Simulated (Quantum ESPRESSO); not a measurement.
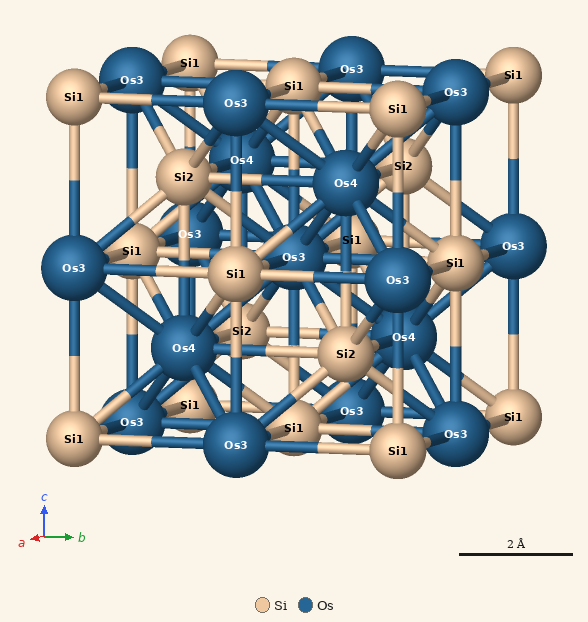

*The structure as given in the input (ball-and-stick view of the cell 4 times as large as that of the calculation, set on its symmetry axes, seen slightly off an axis; atoms are numbered from 1 in the order of the input). An atom can appear more than once, as a periodic image.*

# OsSi: fields calculation (part 1 of 3)

The run: fields calculation of OsSi (4 atoms in the cell). Method and program: Kohn-Sham DFT of a periodic cell, vdW-DF3-opt2, SG15 PBE 1.2, no spin polarisation (Quantum ESPRESSO 7.5).

The structure was made by a generator; it need not be a known phase.

The input
```
&CONTROL
  calculation = 'scf'
  prefix = 'pwscf'
  outdir = './tmp'
  pseudo_dir = './pseudo'
  tprnfor = .true.
  tstress = .true.
  disk_io = 'low'
/
&SYSTEM
  ibrav = 0
  nat = 4
  ntyp = 2
  ecutwfc = 70
  nbnd = 28
  input_dft = 'vdw-df3-opt2'
  occupations = 'smearing'
  smearing = 'fd'
  degauss = 0.00183747
/
&ELECTRONS
  conv_thr = 8d-10
  electron_maxstep = 120
  mixing_beta = 0.5
/
ATOMIC_SPECIES
Si    28.0850 Si_ONCV_PBE-1.2.upf
Os   190.2300 Os_ONCV_PBE-1.2.upf
CELL_PARAMETERS angstrom
   0.0000000000    3.0659787900    3.0659787900
   3.0659787900    0.0000000000    3.0659787900
   3.0659787900    3.0659787900    0.0000000000
ATOMIC_POSITIONS crystal
Si     0.0000000000    0.0000000000    0.0000000000
Si     0.2500000000    0.2500000000    0.2500000000
Os     0.5000000000    0.5000000000    0.5000000000
Os     0.7500000000    0.7500000000    0.7500000000
K_POINTS automatic
8 8 8 0 0 0
```

File pp_density.in
```
&INPUTPP
  prefix = 'pwscf'
  outdir = './tmp'
  filplot = 'density.dat'
  plot_num = 0
/
&PLOT
  nfile = 1
  filepp(1) = 'density.dat'
  iflag = 3
  output_format = 6
  fileout = 'density.cube'
/
```

File pp_potential.in
```
&INPUTPP
  prefix = 'pwscf'
  outdir = './tmp'
  filplot = 'potential.dat'
  plot_num = 11
/
&PLOT
  nfile = 1
  filepp(1) = 'potential.dat'
  iflag = 3
  output_format = 6
  fileout = 'potential.cube'
/
```

File pp_elf.in
```
&INPUTPP
  prefix = 'pwscf'
  outdir = './tmp'
  filplot = 'elf.dat'
  plot_num = 8
/
&PLOT
  nfile = 1
  filepp(1) = 'elf.dat'
  iflag = 3
  output_format = 6
  fileout = 'elf.cube'
/
```

File pp_potential_ks.in
```
&INPUTPP
  prefix = 'pwscf'
  outdir = './tmp'
  filplot = 'potential_ks.dat'
  plot_num = 1
/
&PLOT
  nfile = 1
  filepp(1) = 'potential_ks.dat'
  iflag = 3
  output_format = 6
  fileout = 'potential_ks.cube'
/
```

Launched with:
```bash
OMP_NUM_THREADS=1 pw.x -in pw.in > pw.out
OMP_NUM_THREADS=1 pp.x -in pp_density.in > pp_density.out
OMP_NUM_THREADS=1 pp.x -in pp_potential.in > pp_potential.out
OMP_NUM_THREADS=1 pp.x -in pp_elf.in > pp_elf.out
OMP_NUM_THREADS=1 pp.x -in pp_potential_ks.in > pp_potential_ks.out
```

The program's output
```
This program is part of the open-source Quantum ESPRESSO suite
     for quantum simulation of materials; please cite
         "P. Giannozzi et al., J. Phys.:Condens. Matter 21 395502 (2009);
         "P. Giannozzi et al., J. Phys.:Condens. Matter 29 465901 (2017);
         "P. Giannozzi et al., J. Chem. Phys. 152 154105 (2020);
          URL
     in publications or presentations arising from this work. More details at

     IMPORTANT: XC functional enforced from input :
     Exchange-correlation= VDW-DF3-OPT2
                           (   1   4  46   0   4   0   0)
     Any further DFT definition will be discarded
     Please, verify this is what you really want

     Message from routine setup:
     using ibrav=0 with symmetry is DISCOURAGED, use correct ibrav instead

     G-vector sticks info
     --------------------
     sticks:   dense  smooth     PW     G-vecs:    dense   smooth      PW
     Sum        1285    1285    379                30827    30827    4909

     Using Slab Decomposition

     bravais-lattice index     =            0
     lattice parameter (alat)  =       8.1938  a.u.
     unit-cell volume          =     388.9861 (a.u.)^3
     number of atoms/cell      =            4
     number of atomic types    =            2
     number of electrons       =        40.00
     number of Kohn-Sham states=           28
     kinetic-energy cutoff     =      70.0000  Ry
     charge density cutoff     =     280.0000  Ry
     scf convergence threshold =      8.0E-10
     mixing beta               =       0.5000
     number of iterations used =            8  plain     mixing
     Exchange-correlation= VDW-DF3-OPT2
                           (   1   4  46   0   4   0   0)

     celldm(1)=   8.193756  celldm(2)=   0.000000  celldm(3)=   0.000000
     celldm(4)=   0.000000  celldm(5)=   0.000000  celldm(6)=   0.000000

     crystal axes: (cart. coord. in units of alat)
               a(1) = (   0.000000   0.707107   0.707107 )
               a(2) = (   0.707107   0.000000   0.707107 )
               a(3) = (   0.707107   0.707107   0.000000 )

     reciprocal axes: (cart. coord. in units 2 pi/alat)
               b(1) = ( -0.707107  0.707107  0.707107 )
               b(2) = (  0.707107 -0.707107  0.707107 )
               b(3) = (  0.707107  0.707107 -0.707107 )

     PseudoPot. # 1 for Si read from file:
     Si_ONCV_PBE-1.2.upf
     Pseudo is Norm-conserving, Zval =  4.0
     Generated using ONCVPSP code by D. R. Hamann
     Using radial grid of  602 points,  4 beta functions with:
                l(1) =   0
                l(2) =   0
                l(3) =   1
                l(4) =   1

     PseudoPot. # 2 for Os read from file:
     Os_ONCV_PBE-1.2.upf
     Pseudo is Norm-conserving, Zval = 16.0
     Generated using ONCVPSP code by D. R. Hamann
     Using radial grid of  602 points,  8 beta functions with:
                l(1) =   0
                l(2) =   0
                l(3) =   1
                l(4) =   1
                l(5) =   2
                l(6) =   2
                l(7) =   3
                l(8) =   3

     atomic species   valence    mass     pseudopotential
     Si                4.00    28.08500     Si( 1.00)
     Os               16.00   190.23000     Os( 1.00)

     48 Sym. Ops., with inversion, found (24 have fractional translation)

   Cartesian axes

     site n.     atom                  positions (alat units)
         1        Si     tau(   1) = (   0.0000000   0.0000000   0.0000000  )
         2        Si     tau(   2) = (   0.3535534   0.3535534   0.3535534  )
         3        Os     tau(   3) = (   0.7071068   0.7071068   0.7071068  )
         4        Os     tau(   4) = (   1.0606602   1.0606602   1.0606602  )

     number of k points=    29  Fermi-Dirac smearing, width (Ry)=  0.0018
                       cart. coord. in units 2pi/alat
        k(    1) = (   0.0000000   0.0000000   0.0000000), wk =   0.0039062
        k(    2) = (   0.0883883   0.0883883  -0.0883883), wk =   0.0312500
        k(    3) = (   0.1767767   0.1767767  -0.1767767), wk =   0.0312500
        k(    4) = (   0.2651650   0.2651650  -0.2651650), wk =   0.0312500
        k(    5) = (  -0.3535534  -0.3535534   0.3535534), wk =   0.0156250
        k(    6) = (   0.1767767   0.0000000   0.0000000), wk =   0.0234375
        k(    7) = (   0.2651650   0.0883883  -0.0883883), wk =   0.0937500
        k(    8) = (   0.3535534   0.1767767  -0.1767767), wk =   0.0937500
        k(    9) = (  -0.2651650  -0.4419417   0.4419417), wk =   0.0937500
        k(   10) = (  -0.1767767  -0.3535534   0.3535534), wk =   0.0937500
        k(   11) = (  -0.0883883  -0.2651650   0.2651650), wk =   0.0937500
        k(   12) = (   0.0000000  -0.1767767   0.1767767), wk =   0.0468750
        k(   13) = (   0.3535534   0.0000000   0.0000000), wk =   0.0234375
        k(   14) = (   0.4419417   0.0883883  -0.0883883), wk =   0.0937500
        k(   15) = (  -0.1767767  -0.5303301   0.5303301), wk =   0.0937500
        k(   16) = (  -0.0883883  -0.4419417   0.4419417), wk =   0.0937500
        k(   17) = (   0.0000000  -0.3535534   0.3535534), wk =   0.0468750
        k(   18) = (   0.5303301  -0.0000000   0.0000000), wk =   0.0234375
        k(   19) = (  -0.0883883  -0.6187184   0.6187184), wk =   0.0937500
        k(   20) = (   0.0000000  -0.5303301   0.5303301), wk =   0.0468750
        k(   21) = (  -0.7071068   0.0000000   0.0000000), wk =   0.0117188
        k(   22) = (   0.3535534   0.1767767   0.0000000), wk =   0.0937500
        k(   23) = (  -0.2651650  -0.4419417   0.6187184), wk =   0.1875000
        k(   24) = (  -0.1767767  -0.3535534   0.5303301), wk =   0.0937500
        k(   25) = (  -0.1767767  -0.5303301   0.7071068), wk =   0.0937500
        k(   26) = (  -0.0883883  -0.4419417   0.6187184), wk =   0.1875000
        k(   27) = (   0.0000000  -0.3535534   0.5303301), wk =   0.0937500
        k(   28) = (  -0.7071068   0.1767767  -0.0000000), wk =   0.0468750
        k(   29) = (  -0.7071068   0.3535534   0.0000000), wk =   0.0234375

     Dense  grid:    30827 G-vectors     FFT dimensions: (  48,  48,  48)

     Initial potential from superposition of free atoms

     starting charge      39.8263, renormalised to      40.0000

     %%%%%%%%%%%%%%%%%%%%%%%%%%%%%%%%%%%%%%%%%%%%%%%%%%%%%%%%%%%%%%%%%%%%%%%%
     %                                                                      %
     % You are using vdW-DF, which was implemented by the Thonhauser group. %
     % Please cite the following two papers that made this development      %
     % possible and the two reviews that describe the various versions:     %
     %                                                                      %
     %   T. Thonhauser et al., PRL 115, 136402 (2015).                      %
     %   T. Thonhauser et al., PRB 76, 125112 (2007).                       %
     %   K. Berland et al., Rep. Prog. Phys. 78, 066501 (2015).             %
     %   D.C. Langreth et al., J. Phys.: Condens. Matter 21, 084203 (2009). %
     %                                                                      %
     % If you are calculating stress with vdW-DF, please also cite:         %
     %                                                                      %
     %   R. Sabatini et al., J. Phys.: Condens. Matter 24, 424209 (2012).   %
     %                                                                      %
     %%%%%%%%%%%%%%%%%%%%%%%%%%%%%%%%%%%%%%%%%%%%%%%%%%%%%%%%%%%%%%%%%%%%%%%%

     %%%%%%%%%%%%%%%%%%%%%%%%%%%%%%%%%%%%%%%%%%%%%%%%%%%%%%%%%%%%%%%%%%%%%%%%
     %                                                                      %
     %  vdW-DF NEWS:                                                        %
     %                                                                      %
     %  * vdW-DF3 is now available. DOI: 10.1021/acs.jctc.0c00471           %
     %    use with input_dft = 'vdW-DF3-opt1' or 'vdW-DF3-opt2'             %
     %                                                                      %
     %  * Unscreened and range-separated hybrid vdW-DF-cx functionals       %
     %    DOI: 10.1063/1.4986522 and 10.1088/1361-648X/ac2ad2               %
     %    use with input_dft = 'vdW-DF-cx0'    and 'vdW-DF-ahcx'            %
     %  * Unscreened and range-separated hybrid vdW-DF2-b86r functionals    %
     %    DOI: 10.1063/1.4986522 and DOI: 10.1103/PhysRevX.12.041003        %
     %    use with input_dft = 'vdW-DF2-br0' and 'vdW-DF2-ahbr'             %
     %                                                                      %
     %%%%%%%%%%%%%%%%%%%%%%%%%%%%%%%%%%%%%%%%%%%%%%%%%%%%%%%%%%%%%%%%%%%%%%%%

     Starting wfcs are random

     Self-consistent Calculation

     iteration #  1     ecut=    70.00 Ry     beta= 0.50
     Davidson diagonalization with overlap
     ethr =  1.00E-02,  avg # of iterations =  8.7

     Threshold (ethr) on eigenvalues was too large:
     Diagonalizing with lowered threshold

     Davidson diagonalization with overlap
     ethr =  1.73E-04,  avg # of iterations =  2.8

     total energy              =    -383.87935014 Ry
     estimated scf accuracy    <       0.06246707 Ry

     iteration #  2     ecut=    70.00 Ry     beta= 0.50
     Davidson diagonalization with overlap
     ethr =  1.56E-04,  avg # of iterations =  2.7

     total energy              =    -383.88347516 Ry
     estimated scf accuracy    <       0.01657121 Ry

     iteration #  3     ecut=    70.00 Ry     beta= 0.50
     Davidson diagonalization with overlap
     ethr =  4.14E-05,  avg # of iterations =  2.7

     total energy              =    -383.88716532 Ry
     estimated scf accuracy    <       0.00652934 Ry

     iteration #  4     ecut=    70.00 Ry     beta= 0.50
     Davidson diagonalization with overlap
     ethr =  1.63E-05,  avg # of iterations =  2.0

     total energy              =    -383.88808675 Ry
     estimated scf accuracy    <       0.00011889 Ry

     iteration #  5     ecut=    70.00 Ry     beta= 0.50
     Davidson diagonalization with overlap
     ethr =  2.97E-07,  avg # of iterations =  3.2

     total energy              =    -383.88810041 Ry
     estimated scf accuracy    <       0.00000852 Ry

     iteration #  6     ecut=    70.00 Ry     beta= 0.50
     Davidson diagonalization with overlap
     ethr =  2.13E-08,  avg # of iterations =  2.1

     total energy              =    -383.88810241 Ry
     estimated scf accuracy    <       0.00000010 Ry

     iteration #  7     ecut=    70.00 Ry     beta= 0.50
     Davidson diagonalization with overlap
     ethr =  2.60E-10,  avg # of iterations =  3.6

     total energy              =    -383.88810244 Ry
     estimated scf accuracy    <       0.00000003 Ry

     iteration #  8     ecut=    70.00 Ry     beta= 0.50
     Davidson diagonalization with overlap
     ethr =  7.44E-11,  avg # of iterations =  2.0

     total energy              =    -383.88810244 Ry
     estimated scf accuracy    <          1.2E-09 Ry

     iteration #  9     ecut=    70.00 Ry     beta= 0.50
     Davidson diagonalization with overlap
     ethr =  3.03E-12,  avg # of iterations =  2.0

     End of self-consistent calculation

          k = 0.0000 0.0000 0.0000 (  3839 PWs)   bands (ev):

   -68.2648 -68.1796 -27.7998 -27.7998 -27.7998 -27.4432 -27.4432 -27.4432
     4.8306  12.9147  12.9147  12.9147  13.3259  13.3259  14.1012  14.1012
    14.1012  15.7115  18.7706  18.7706  18.7950  18.7950  18.7950  19.2856
    23.7378  23.7378  23.7378  24.4901

          k = 0.0884 0.0884-0.0884 (  3819 PWs)   bands (ev):

   -68.2624 -68.1820 -27.8055 -27.8055 -27.7979 -27.4460 -27.4374 -27.4374
     5.0384  12.3374  12.5348  12.5348  13.5571  13.8390  13.8390  14.1008
    14.1008  16.2510  18.7113  18.7113  18.9580  18.9580  19.1260  20.1529
    21.6251  22.7947  22.7947  25.0022

          k = 0.1768 0.1768-0.1768 (  3825 PWs)   bands (ev):

   -68.2560 -68.1885 -27.8188 -27.8188 -27.7936 -27.4527 -27.4240 -27.4240
     5.6367  10.9349  12.1770  12.1770  13.1424  13.9528  13.9528  14.7283
    14.7283  16.8816  18.4927  18.4927  19.1250  19.4185  19.4185  20.1274
    21.5198  21.5198  22.2000  25.4028

          k = 0.2652 0.2652-0.2652 (  3837 PWs)   bands (ev):

   -68.2478 -68.1967 -27.8312 -27.8312 -27.7893 -27.4592 -27.4114 -27.4114
     6.5427   9.4136  11.9800  11.9800  13.3823  13.8458  13.8458  15.6388
    15.6388  15.8466  17.9817  17.9817  18.7380  19.9964  19.9964  20.6260
    20.6260  21.6369  23.4888  25.8358

          k =-0.3536-0.3536 0.3536 (  3828 PWs)   bands (ev):

   -68.2436 -68.2010 -27.8361 -27.8361 -27.7876 -27.4619 -27.4064 -27.4064
     7.3313   8.4160  11.9201  11.9201  13.7937  13.7937  14.0166  14.6784
    16.2611  16.2611  17.4641  17.4641  18.7798  20.3010  20.3010  20.3244
    20.3244  22.8905  24.7572  24.7736

          k = 0.1768 0.0000 0.0000 (  3831 PWs)   bands (ev):

   -68.2616 -68.1829 -27.8122 -27.8122 -27.7867 -27.4575 -27.4307 -27.4307
     5.1072  11.7251  13.0114  13.0114  13.4468  13.4957  13.8981  13.9874
    13.9874  16.3120  18.5201  18.7631  19.1952  19.2620  19.2620  20.1484
    21.8141  21.8141  22.9130  23.7851

          k = 0.2652 0.0884-0.0884 (  3837 PWs)   bands (ev):

   -68.2564 -68.1881 -27.8259 -27.8257 -27.7745 -27.4713 -27.4172 -27.4170
     5.5729  10.9642  12.2107  12.7007  13.2174  13.8895  14.0261  14.2313
    14.4188  16.9083  18.2078  18.6235  19.2496  19.5652  19.7525  20.1708
    20.8527  21.4190  22.7024  24.1616

          k = 0.3536 0.1768-0.1768 (  3832 PWs)   bands (ev):

   -68.2484 -68.1962 -27.8420 -27.8377 -27.7634 -27.4838 -27.4049 -27.4018
     6.3702   9.8535  11.5527  12.3265  13.3287  13.8588  14.1026  15.0202
    15.2542  16.5327  17.7010  18.2327  19.0210  19.3318  19.7863  20.4171
    20.7540  21.7991  23.9238  24.9770

          k =-0.2652-0.4419 0.4419 (  3838 PWs)   bands (ev):

   -68.2420 -68.2026 -27.8534 -27.8419 -27.7576 -27.4905 -27.4007 -27.3909
     7.2894   8.6958  11.4276  12.0485  13.7668  13.9007  14.0401  15.3487
    15.7291  16.0451  17.3144  17.3503  19.2561  19.3383  19.5854  20.7228
    21.1419  23.0194  24.2669  25.5422

          k =-0.1768-0.3536 0.3536 (  3847 PWs)   bands (ev):

   -68.2436 -68.2010 -27.8541 -27.8361 -27.7612 -27.4866 -27.4064 -27.3902
     7.0017   9.0556  11.4892  11.8903  13.7220  13.9821  14.0327  15.6321
    15.6853  15.8157  16.9933  18.0320  19.1550  19.4205  19.5792  20.4822
    21.1805  22.3827  24.7569  25.3126

          k =-0.0884-0.2652 0.2652 (  3843 PWs)   bands (ev):

   -68.2513 -68.1933 -27.8429 -27.8233 -27.7731 -27.4735 -27.4193 -27.4009
     6.0726  10.3744  11.7393  11.8941  13.5139  13.9083  14.1720  14.8251
    14.9652  17.0476  17.7695  18.6346  19.0173  19.3840  19.5060  19.7147
    21.1997  21.6771  23.6791  24.5125

          k = 0.0000-0.1768 0.1768 (  3829 PWs)   bands (ev):

   -68.2586 -68.1859 -27.8236 -27.8104 -27.7875 -27.4575 -27.4324 -27.4195
     5.3755  11.5354  12.1035  12.4516  13.5119  13.7189  14.1156  14.1814
    14.3966  16.9186  18.3362  18.7784  19.0114  19.0452  19.9394  20.3038
    20.5973  21.9727  22.9550  23.9541

          k = 0.3536 0.0000 0.0000 (  3831 PWs)   bands (ev):

   -68.2524 -68.1921 -27.8394 -27.8394 -27.7494 -27.4979 -27.4034 -27.4034
     5.8931  10.3459  12.4190  13.1602  13.1602  13.9289  13.9289  13.9926
    14.1740  16.7707  17.8260  18.5897  19.4796  19.5337  19.5337  20.8391
    20.8391  21.2982  22.4478  24.3763

          k = 0.4419 0.0884-0.0884 (  3855 PWs)   bands (ev):

   -68.2451 -68.1995 -27.8547 -27.8513 -27.7259 -27.5226 -27.3913 -27.3885
     6.5436   9.7228  11.6338  12.8345  13.3599  13.8896  14.0329  14.4006
    14.7952  16.8625  17.3030  18.3061  18.5651  18.8857  19.5255  20.6995
    21.6233  22.0176  23.8193  25.2718

          k =-0.1768-0.5303 0.5303 (  3855 PWs)   bands (ev):

   -68.2374 -68.2072 -27.8691 -27.8552 -27.7083 -27.5403 -27.3873 -27.3754
     7.3713   9.0213  11.0230  12.3951  13.3705  14.1989  14.2158  14.6930
    15.6414  16.4157  16.9051  17.3487  18.4219  18.6515  20.0678  20.8627
    22.3299  22.3526  24.7256  25.7339

          k =-0.0884-0.4419 0.4419 (  3855 PWs)   bands (ev):

   -68.2364 -68.2082 -27.8744 -27.8492 -27.7129 -27.5350 -27.3934 -27.3708
     7.5708   8.9354  10.7355  12.0486  13.4736  14.4336  14.4363  15.3114
    15.4697  16.0408  16.4174  17.8037  18.3848  18.6927  20.1168  20.8199
    22.3301  23.0123  23.7081  25.1936

          k = 0.0000-0.3536 0.3536 (  3845 PWs)   bands (ev):

   -68.2436 -68.2010 -27.8653 -27.8362 -27.7404 -27.5068 -27.4064 -27.3795
     6.7961   9.7846  10.8705  11.8627  13.6828  14.2774  14.5051  14.9285
    15.2296  16.6507  16.7939  18.5020  18.6021  19.0886  19.7320  19.8467
    21.7303  22.1252  24.5716  25.5741

          k = 0.5303-0.0000 0.0000 (  3872 PWs)   bands (ev):

   -68.2386 -68.2060 -27.8635 -27.8635 -27.6931 -27.5572 -27.3791 -27.3791
     7.0276   9.2199  11.8934  13.0899  13.0899  13.4713  14.3366  14.3366
    14.7759  16.8432  16.9758  18.0253  18.0253  18.2161  19.5123  21.0778
    22.6938  22.6938  24.2421  25.4655

          k =-0.0884-0.6187 0.6187 (  3859 PWs)   bands (ev):

   -68.2305 -68.2141 -27.8732 -27.8678 -27.6626 -27.5878 -27.3747 -27.3701
     7.6966   8.7297  11.5480  12.7305  12.8170  13.6223  14.5631  14.6031
    15.4427  16.3459  17.0294  17.4325  17.7234  17.9419  20.0572  20.9565
    22.8531  23.7311  25.1207  25.4981
```

The Quantum ESPRESSO run behind this (4 atoms in its input) took 7.6 min on one thread of Intel Xeon Platinum 8259CL (Skylake/Cascade Lake). The host was shared with other jobs, which can slow a run.
